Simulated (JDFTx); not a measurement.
## MgO: single-point calculation at one volume of an equation of state

- system: MgO (2 atoms in the cell)
- method: Kohn-Sham DFT of a periodic cell, PBEsol, PseudoDojo-SR-PBEsol-0.4.1-standard, no spin polarisation (JDFTx 1.7.0 (patched build))

The structure derives from a Materials Project entry. It belongs to a series of runs on one base structure; here: volume scaled by 1.02.

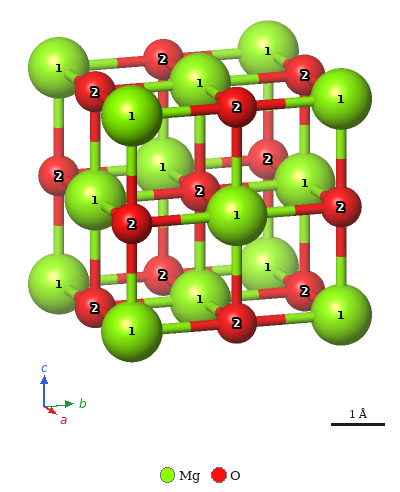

The structure (ball-and-stick view of the cell 4 times as large as that of the calculation, set on its symmetry axes, seen slightly off an axis; atoms are numbered from 1 in the order of the input). An atom can appear more than once, as a periodic image. Near neighbours in the periodic cell (some may lie outside the picture): Mg has 6 O at 2.11 Å; O has 6 Mg at 2.11 Å.

**Key numbers**

- outcome: converged
- space group (tolerance 0.01 Å): Fm-3m (225)
- electrons treated: 16
- free energy: −2052.0707 eV
- gap on the k-point mesh: 4.60 eV
- pressure: −0.93 GPa
- largest force (length of the vector): under 0.001 eV/Å
- hardware: 1 thread of Intel Xeon @ 2.50GHz (Skylake/Cascade Lake), 32 GiB of memory available, shared host
- wall time: 54 s
- peak memory: 0.09 GiB

**Input file**
```
lattice \
    0.0000000000     3.9890025126     3.9890025126 \
    3.9890025126     0.0000000000     3.9890025126 \
    3.9890025126     3.9890025126     0.0000000000
coords-type Lattice
ion Mg     0.0000000000     0.0000000000     0.0000000000 1
ion O      0.5000000000     0.5000000000     0.5000000000 1

ion-species pseudo/Mg.upf
ion-species pseudo/O.upf
elec-cutoff 42 336
elec-ex-corr gga-PBEsol
kpoint-folding 11 11 11
elec-smearing Fermi 0.0018374661
elec-n-bands 14
electronic-SCF nIterations 100 energyDiffThreshold 1e-09
electronic-minimize nIterations 30 energyDiffThreshold 1e-7
forces-output-coords Cartesian

dump-name run.$VAR
dump End Ecomponents EigStats BandEigs Kpoints Forces Stress
```

Launch command:
```bash
jdftx -c 1 -i MgO.in -o MgO.out
```

**Output**
```
*************** JDFTx 1.7.0 (patched build) ***************

Input parsed successfully to the following command list (including defaults):
[... the input with its defaults ...]

---------- Setting up symmetries ----------

Found 48 point-group symmetries of the bravais lattice
Found 48 space-group symmetries with basis
Applied RMS atom displacement 0 bohrs to make symmetries exact.

---------- Initializing the Grid ----------
R =
[            0        3.989        3.989  ]
[        3.989            0        3.989  ]
[        3.989        3.989            0  ]
unit cell volume = 126.947
G =
[  -0.787563   0.787563   0.787563  ]
[   0.787563  -0.787563   0.787563  ]
[   0.787563   0.787563  -0.787563  ]
Minimum fftbox size, Smin = [  48  48  48  ]
Chosen fftbox size, S = [  48  48  48  ]

---------- Initializing tighter grid for wavefunction operations ----------
R =
[            0        3.989        3.989  ]
[        3.989            0        3.989  ]
[        3.989        3.989            0  ]
unit cell volume = 126.947
G =
[  -0.787563   0.787563   0.787563  ]
[   0.787563  -0.787563   0.787563  ]
[   0.787563   0.787563  -0.787563  ]
Minimum fftbox size, Smin = [  36  36  36  ]
Chosen fftbox size, S = [  36  36  36  ]

---------- Exchange Correlation functional ----------
Initalized PBEsol GGA exchange.
Initalized PBEsol GGA correlation.

---------- Setting up pseudopotentials ----------
Width of ionic core gaussian charges (only for fluid interactions / plotting) set to 0

Reading pseudopotential file 'pseudo/Mg.upf':
  'Mg' pseudopotential, 'PBESOL' functional
  Generated using ONCVPSP code by D. R. Hamann
  10 valence electrons, 3 orbitals, 4 projectors, 1001 radial grid points, with lMax = 1
    2S    l: 0   occupation:  2.0   eigenvalue: -2.925002
    2P    l: 1   occupation:  6.0   eigenvalue: -1.710720
    3S    l: 0   occupation:  2.0   eigenvalue: -0.171965
  Core radius for overlap checks: 1.50 bohrs.

Reading pseudopotential file 'pseudo/O.upf':
  'O' pseudopotential, 'PBESOL' functional
  Generated using ONCVPSP code by D. R. Hamann
  6 valence electrons, 2 orbitals, 5 projectors, 936 radial grid points, with lMax = 2
    2S    l: 0   occupation:  2.0   eigenvalue: -0.874950
    2P    l: 1   occupation:  4.0   eigenvalue: -0.329796
  Core radius for overlap checks: 1.39 bohrs.

Initialized 2 species with 2 total atoms.

Folded 1 k-points by 11x11x11 to 1331 k-points.

---------- Setting up k-points, bands, fillings ----------
Reduced to 56 k-points under symmetry.
Computing the number of bands and number of electrons
Calculating initial fillings.
nElectrons:  16.000000   nBands: 14   nStates: 56

----- Setting up reduced wavefunction bases (one per k-point) -----
average nbasis = 1650.678 , ideal nbasis = 1650.406

---------- Setting up ewald sum ----------
Optimum gaussian width for ewald sums = 1.811736 bohr.
Real space sum over 1331 unit cells with max indices [  5  5  5  ]
Reciprocal space sum over 2197 terms with max indices [  6  6  6  ]

---------- Allocating electronic variables ----------
Initializing wave functions:  linear combination of atomic orbitals
Note: number of bands (14) exceeds available atomic orbitals (9)
Mg pseudo-atom occupations:   s ( 2 2 )  p ( 6 )
O pseudo-atom occupations:   s ( 2 )  p ( 4 )
	FillingsUpdate:  mu: +0.519315050  nElectrons: 16.000000
LCAOMinimize: Iter:   0  F: -75.2863246142049434  |grad|_K:  6.485e-03  alpha:  1.000e+00
	FillingsUpdate:  mu: +0.429727146  nElectrons: 16.000000
LCAOMinimize: Iter:   1  F: -75.3826637984025041  |grad|_K:  7.802e-04  alpha:  3.501e-01  linmin: -3.127e-01  cgtest:  9.147e-01
LCAOMinimize: Encountered beta<0, resetting CG.
[... 6 lines of inner loops ...]
LCAOMinimize: Iter:   4  F: -75.3839554269783036  |grad|_K:  1.813e-06  alpha:  3.997e-01  linmin: -1.286e-04  cgtest: -2.227e-05
	FillingsUpdate:  mu: +0.422212828  nElectrons: 16.000000
LCAOMinimize: Iter:   5  F: -75.3839554434325265  |grad|_K:  8.776e-08  alpha:  9.118e-01  linmin:  1.020e-03  cgtest: -1.598e-03
LCAOMinimize: Converged (|Delta F|<1.000000e-06 for 2 iters).

-------- Electronic minimization -----------
Will mix electronic density at each iteration.
	FillingsUpdate:  mu: +0.422212828  nElectrons: 16.000000
	FillingsUpdate:  mu: +0.415282116  nElectrons: 16.000000
SCF: Cycle:  0   F: -75.409342901562979   dF: -2.539e-02   |Residual|: 5.751e-02   |deigs|: 1.388e-01
	FillingsUpdate:  mu: +0.410189037  nElectrons: 16.000000
SCF: Cycle:  1   F: -75.412148488655433   dF: -2.806e-03   |Residual|: 1.204e-02   |deigs|: 1.596e-02
	FillingsUpdate:  mu: +0.411312296  nElectrons: 16.000000
SCF: Cycle:  2   F: -75.412203384952960   dF: -5.490e-05   |Residual|: 6.204e-03   |deigs|: 3.681e-03
	FillingsUpdate:  mu: +0.412148939  nElectrons: 16.000000
SCF: Cycle:  3   F: -75.412206351662647   dF: -2.967e-06   |Residual|: 1.037e-03   |deigs|: 1.899e-03
	FillingsUpdate:  mu: +0.412148791  nElectrons: 16.000000
SCF: Cycle:  4   F: -75.412206582099117   dF: -2.304e-07   |Residual|: 3.189e-04   |deigs|: 5.031e-04
	FillingsUpdate:  mu: +0.412193739  nElectrons: 16.000000
SCF: Cycle:  5   F: -75.412206623504915   dF: -4.141e-08   |Residual|: 5.051e-05   |deigs|: 4.921e-04
	FillingsUpdate:  mu: +0.412197780  nElectrons: 16.000000
SCF: Cycle:  6   F: -75.412206625005339   dF: -1.500e-09   |Residual|: 2.319e-05   |deigs|: 4.160e-04
	FillingsUpdate:  mu: +0.412198652  nElectrons: 16.000000
SCF: Cycle:  7   F: -75.412206625222723   dF: -2.174e-10   |Residual|: 7.451e-06   |deigs|: 3.178e-04
	FillingsUpdate:  mu: +0.412198189  nElectrons: 16.000000
SCF: Cycle:  8   F: -75.412206625267231   dF: -4.451e-11   |Residual|: 1.766e-06   |deigs|: 2.353e-04
SCF: Converged (|Delta E|<1.000000e-09 for 2 iters).

Setting wave functions to eigenvectors of Hamiltonian

# Stress tensor in Cartesian coordinates [Eh/a0^3]:
[  3.14733e-05            0            0  ]
[            0  3.14733e-05            0  ]
[            0            0  3.14733e-05  ]

# Ionic positions in lattice coordinates:
ion Mg   0.000000000000000   0.000000000000000   0.000000000000000 1
ion O   0.500000000000000   0.500000000000000   0.500000000000000 1

# Forces in Cartesian coordinates:
force Mg   0.000000000000000   0.000000000000000  -0.000000000000000 1
force O   0.000000000000000  -0.000000000000000  -0.000000000000000 1

# Energy components:
   Eewald =      -47.2742988929277317
       EH =       20.7325688558023629
     Eloc =      -61.7290049837126418
      Enl =      -20.7880440340166999
      Exc =      -12.0401406041602463
 Exc_core =        0.4999160440424896
       KE =       45.1867969897052220
-------------------------------------
     Etot =      -75.4122066252672312
       TS =        0.0000000000000014
-------------------------------------
        F =      -75.4122066252672312

IonicMinimize: Iter:   0  F: -75.412206625267231  |grad|_K:       -nan
IonicMinimize: None of the convergence criteria satisfied after 0 iterations.

#--- Lowdin population analysis ---
# oxidation-state Mg +1.517
# oxidation-state O -1.354

Dumping 'run.eigStats' ...
	eMin: -2.355832 at state 0 ( [ +0.000000 +0.000000 +0.000000 ] spin 0 )
	HOMO: +0.288534 at state 0 ( [ +0.000000 +0.000000 +0.000000 ] spin 0 )
	mu  : +0.412198
	LUMO: +0.457501 at state 0 ( [ +0.000000 +0.000000 +0.000000 ] spin 0 )
	eMax: +1.266276 at state 32 ( [ +0.000000 +0.363636 -0.454545 ] spin 0 )
	HOMO-LUMO gap: +0.168967
	Optical gap  : +0.168967 at state 0 ( [ +0.000000 +0.000000 +0.000000 ] spin 0 )
Done!
```
